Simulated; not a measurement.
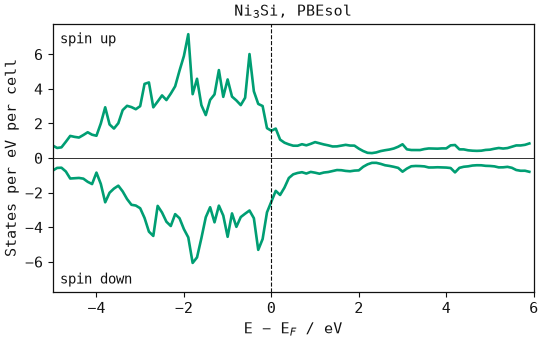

Density of states. Energies are counted from the Fermi level. Spin-down states are drawn negative.

System: Ni3Si, space group R-3m (No. 166), 4 atoms in the primitive cell; a = 2.586 Å, c = 22.986 Å (hexagonal axes).

Level of theory: PBEsol, all-electron LAPW, collinear spin, ferromagnetic start, no spin-orbit coupling, 12×12×12 k mesh in the self-consistent step, Fermi-Dirac smearing of 0.05 eV.

Question: Metal or insulator, and how many states lie at the Fermi level?

Answer: It is a metal. The density of states is about 4.2 per eV and cell at the Fermi level (mean within 0.1 eV) and changes fast nearby: within 0.3 eV it runs from 2.6 to 8.4 per eV and cell.

Question: What do the unequal spin channels mean for the moment?

Answer: The two spin channels differ: the cell has a net moment of 0.5 μB, with spin up in the majority.

The density of states comes from the program's own step for it, whose mesh and broadening can differ from those of the self-consistent step. The run ends ferromagnetic, with 0.48 μB a cell. The magnetic state is the one that this start led to; another may lie lower. The cell is at −6 GPa in this functional. The cell comes from a database of computed structures, and whether it is the stable form of this composition wasn't checked.

Cost: the run behind this (4 atoms in its input) took 4.8 min of wall time on 4 threads of Intel Xeon at 2.5 GHz (Skylake/Cascade Lake), with a peak memory of 1.8 GiB. Command: `dft run input.yaml --threads 4 --pin off --max-ram 12288MiB --backend cpu --events-out ev --progress --plain --runs-dir out`. The host was shared, so the time is rough. The program was a development build.
